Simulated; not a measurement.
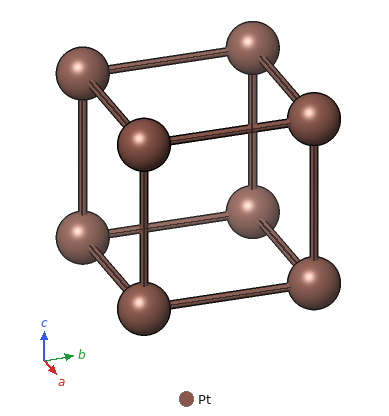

Ball-and-stick representation of a periodic structure, projected from a general direction. The parallelepiped is the conventional unit cell.

Q: How many atoms make up the cell?

A: 1 (platinum), counting shared atoms by their share.

Q: What kind of lattice is this?

A: Primitive cubic.

Q: To which structure type does it belong?

A: Simple cubic (α-Po type).

Its origin is a structure listed in the Materials Project. The cell was then strained or its atoms displaced on purpose. A calculation with the program used it as input.

At this level of theory the run's own cell isn't at rest (compressed, at 28 GPa), so its distances can differ from those at equilibrium, the more so the softer the solid.

Time and hardware: the r2SCAN single point behind this took 11 s of wall time on one thread of Arm Neoverse V2, with a peak memory of 0.41 GiB. The host was shared with other jobs. The program was a development build.
